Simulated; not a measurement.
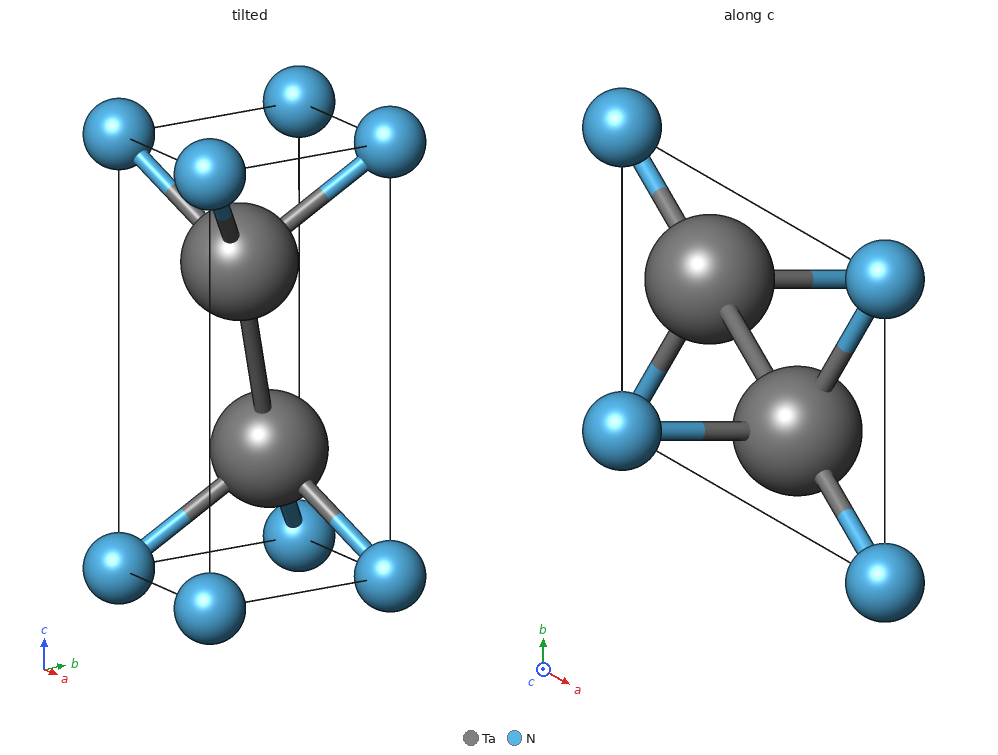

The figure gives a ball-and-stick picture of the atoms, viewed slightly off an axis and along the c axis. The wireframe shows the conventional unit cell. Cell: a = 3.07 Å, b = 3.07 Å, c = 4.89 Å, α = 90.00°, β = 90.00°, γ = 120.00°.

It goes back to a structure listed in the Materials Project. Earlier steps of the study may have refined or changed the cell and positions. It went into a calculation with the program.

Q: Give a description of the structure.

A: Formula: Ta₂N. The symmetry is that of P-3m1 (No. 164), on a primitive hexagonal lattice. With Z = 1, the cell contains 2 Ta, 1 N. With all contacts inside bonding distance counted, the coordination numbers are Ta 15 and N 6.

Computational set-up: DFT r2SCAN, scalar-relativistic, plane waves, PAW, a cutoff energy of 500 eV, k-points on a 15×15×10 grid, Gaussian smearing of 0.1 eV, no spin polarisation.

Q: What does the calculation say: metal or gapped?

A: No gap: in this calculation bands cross the Fermi level.

Q: What charge does Bader's analysis assign to each element?

A: Ta +0.92 e; N -1.85 e.

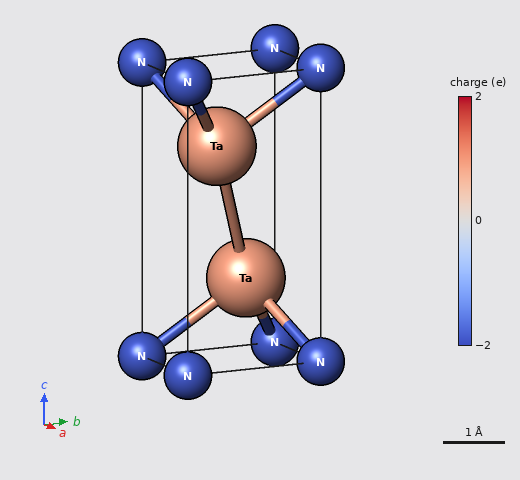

The atoms coloured by those charges. The run's cell of 3 atoms is drawn.

Q: Are forces and stress small enough to call this relaxed?

A: Yes. All forces vanish to within 0.01 eV/Å. The pressure is 0.0 GPa, close to zero.

Cost: the r2SCAN single point behind this (3 atoms in its input) needed 63 s of wall time on one thread of Intel Xeon 6975P-C (Granite Rapids). Command: `dft run input.yaml --threads 1 --pin off --max-ram 2560MiB --backend cpu --events-out ev --progress --plain --runs-dir out`. The host was shared, so the time is rough. The program was a development build.
